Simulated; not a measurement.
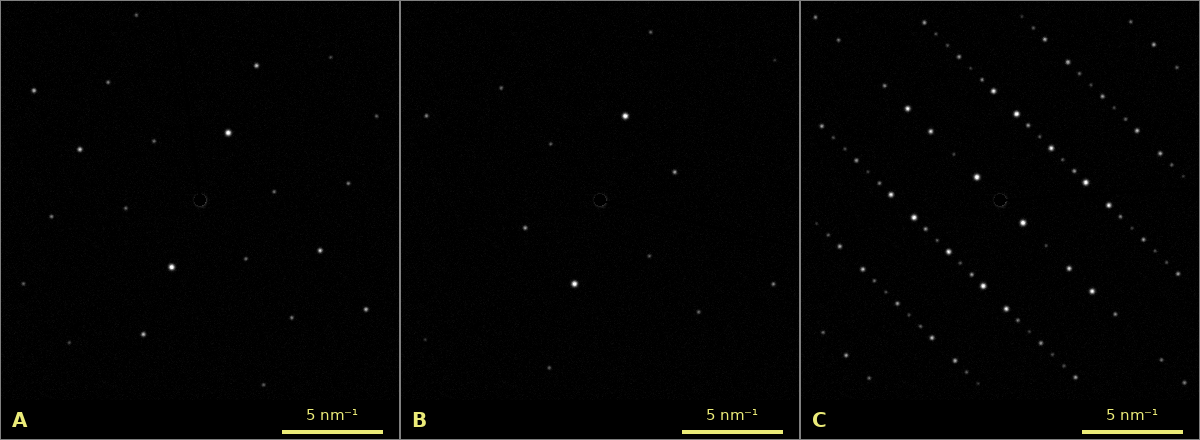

Simulated selected-area electron diffraction patterns (120 kV, kinematic approximation, thin crystal, B = 0.5 Å² for all atoms).

All three come from MoS2, space group P6_3/mmc (No. 194), a = 3.17 Å, c = 12.32 Å (hexagonal axes). Structure: the input geometry of an electronic-structure calculation (not necessarily at equilibrium).

```tsv
atom	site	symmetry	x	y	z
Mo	2c	-6m2	0.3333	0.6667	0.2500
S	4f	3m.	0.3333	0.6667	0.6230
```

Question: Assign the zone axes [100], [101], [311] to A, B and C.

Answer: A is [101]: centred rectangular net of 0 1 0 at d = 2.74 Å and 1 0 -1 at d = 2.68 Å, at 60.8°. B is [311]: oblique net of 0 1 -1 (weak) at d = 2.68 Å and -1 1 2 at d = 2.51 Å, at 69.1°. C is [100]: rectangular net of 0 0 1 (itself extinct) at d = 12.32 Å and 0 1 0 at d = 2.74 Å, at 90.0°.

Run time: the calculation behind this (6 atoms in its input) took 8.2 s of wall time on 2 threads (processor not recorded). The program was a development build.
